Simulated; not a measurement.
SiO2

```
Si O
1.0
     7.99006    0.00000    0.00000
     0.00000   -8.44501    0.00000
     0.00000    0.00000   -4.62895
Si O
8 16
Direct
  0.93642 0.33860 0.99532
  0.93642 0.83860 0.49532
  0.43642 0.66140 0.99532
  0.43642 0.16140 0.49532
  0.56358 0.33860 0.99532
  0.56358 0.83860 0.49532
  0.06358 0.66140 0.99532
  0.06358 0.16140 0.49532
  0.00000 0.50000 0.84484
  0.00000 0.00000 0.34484
  0.56172 0.20007 0.75756
  0.56172 0.70007 0.25756
  0.25000 0.14463 0.62239
  0.25000 0.64463 0.12239
  0.43828 0.79993 0.75756
  0.43828 0.29993 0.25756
  0.75000 0.85537 0.62239
  0.75000 0.35537 0.12239
  0.06172 0.79993 0.75756
  0.06172 0.29993 0.25756
  0.50000 0.50000 0.84484
  0.50000 0.00000 0.34484
  0.93828 0.20007 0.75756
  0.93828 0.70007 0.25756
```

Space group Ama2; a structure from a database of computed crystals, not necessarily the ambient phase; computed pressure about 5 GPa in this cell.

These are results of DFT r2SCAN, scalar-relativistic, plane waves, PAW, not measurements.

Core electrons are frozen (PAW), and the valence fields are smoothed inside the atomic spheres.

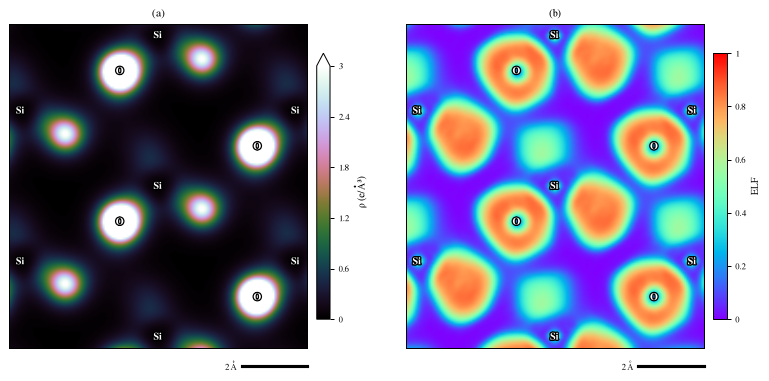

Figure 1. (a) valence pseudo-density; (b) ELF on the (100) plane of the conventional cell.

**Interpret the plot.**

Atoms in the plane: Si and O.
Atoms just off the plane (O, 0.5 Å away) can leave unmarked features too.
Si–O (1.61 Å): ρ is about 1.3 e/Å³ halfway; the ELF peaks at about 0.85 between the atoms (a polar covalent bond).
Between the atoms the lowest density in this plane is 0.01 e/Å³.
The ELF also peaks beside O, away from the bonds: lone-pair regions.

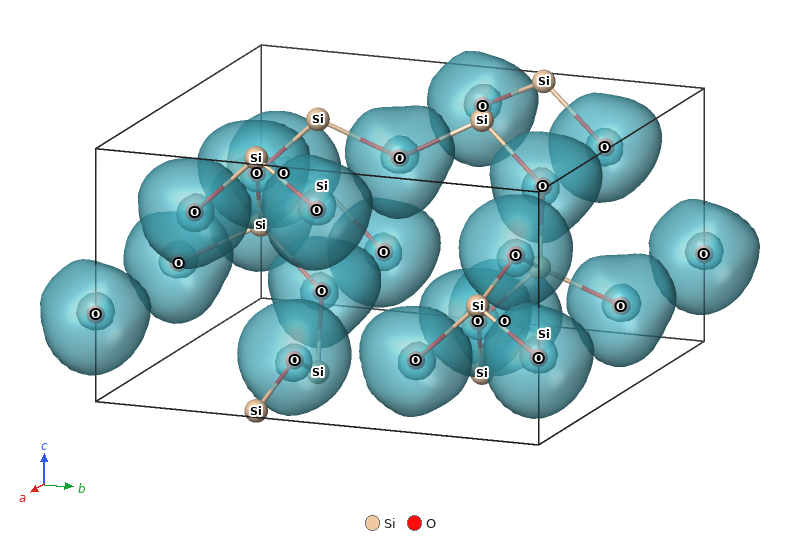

Figure 2. Isosurface of the ELF at 0.65 (cyan), seen slightly off an axis. Core shells and regions of very low density are left out. Sticks mark near contacts.

**What do the ELF domains correspond to?**

At this value the surface marks out 16 regions on O in which the atom's valence shell and bonds are merged, counted in one cell of 24 atoms. Any copies at cell faces, edges or corners count once.

**Does the calculation make it a metal, or give it a gap?**

It is gapped, with a Kohn–Sham gap of 6.9 eV on the k-point mesh, an upper bound to the gap of this method.

Time and hardware: a run of the calculation behind this (12 atoms in its input) took 4.7 min of wall time on 2 threads of Intel Xeon Platinum 8175M (Skylake/Cascade Lake), with a peak memory of 0.84 GiB. Command: `dft run input.yaml --threads 2 --pin off --max-ram 5120MiB --backend cpu --events-out ev --progress --plain --runs-dir out`. The host was shared, and the program was a development build.
